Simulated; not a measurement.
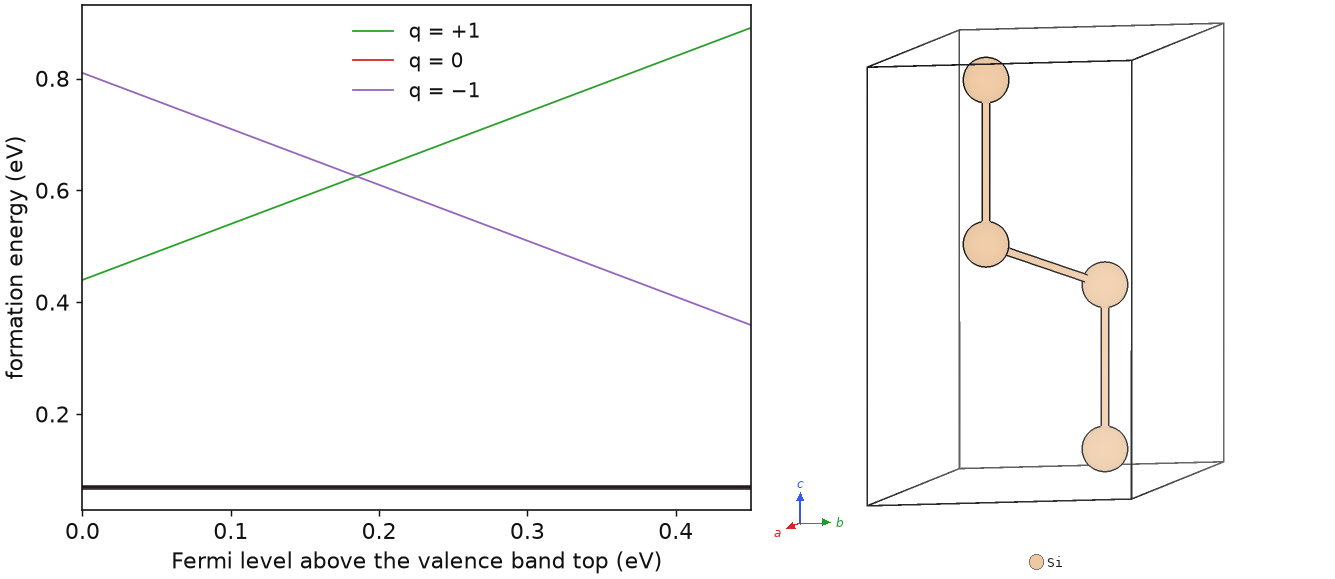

Calculation: charge states of a point defect in a periodic supercell, each relaxed, energies over the elements' standard states with the Fermi level at the host's valence band top, point-charge and potential alignment terms added, no band filling term, levels over that top; plane waves with PAW datasets; energies extrapolated to zero smearing. Level: PBE, allowed.

- host atoms in supercell: 36
- wave cutoff: 420 eV
- k mesh: 2×2×2
- occupations: Gaussian
- smearing width: 0.02 eV
- k shift: (0.5, 0.5, 0.5) (mesh steps)
- start displacement: 0.05 Å
- defect kind: substitution
- removed element: Si
- added element: Ge
- defect place: (0.3333, 0.6667, 0.0629) (fraction of the host cell vector)
- host gap: 0.451 eV
- static dielectric xx yy zz: (12.62, 12.62, 13.71)

The given structure:
```yaml
crystal:
  lattice:
    - [3.85130, 0.00000, 0.00000]
    - [-1.92560, 3.33530, 0.00000]
    - [0.00000, 0.00000, 6.36500]
  atoms:
    - { symbol: Si, position: [0.33333, 0.66667, 0.06290] }
    - { symbol: Si, position: [0.66667, 0.33333, 0.56290] }
    - { symbol: Si, position: [0.33333, 0.66667, 0.43710] }
    - { symbol: Si, position: [0.66667, 0.33333, 0.93710] }
```

Figure. Formation energy of each charge state against the Fermi level for substitution (removed Si, added Ge) in Si. The thick line follows the lowest charge state; the axis spans the host's computed gap. The cell is drawn beside the plot.

Charge 0 is the lowest at every Fermi level in the gap, so no transition level lies inside it. The lowest state is 0 at the valence band top, 0 at mid-gap and 0 at the conduction band bottom, 0.45 eV higher. With the Fermi level at mid-gap the formation energy is 0.1 eV against the elements' standard states.

Keep in mind: a crossing between the sampled k points may be missed; bands overlap; charged cell in a neutralising background; coarse k mesh; fractional moment from partly filled bands; narrow smearing for a metal; random start near the defect, other minima possible; small supercell; starting moments lost.

Wall time of the runs with 36 atoms in the input: PBE single point, 6.1 s; PBE relaxation (3 runs), 1.7 to 3.9 min each. They ran on 4 threads of AMD EPYC 7R43 (Zen 3). Launch command: `dft run input.yaml --threads 4 --pin off --max-ram 10240MiB --backend cpu --events-out ev --progress --plain --runs-dir out`. The times give a sense of scale, and aren't a controlled comparison. The machines were shared with other jobs. The program was a development build.
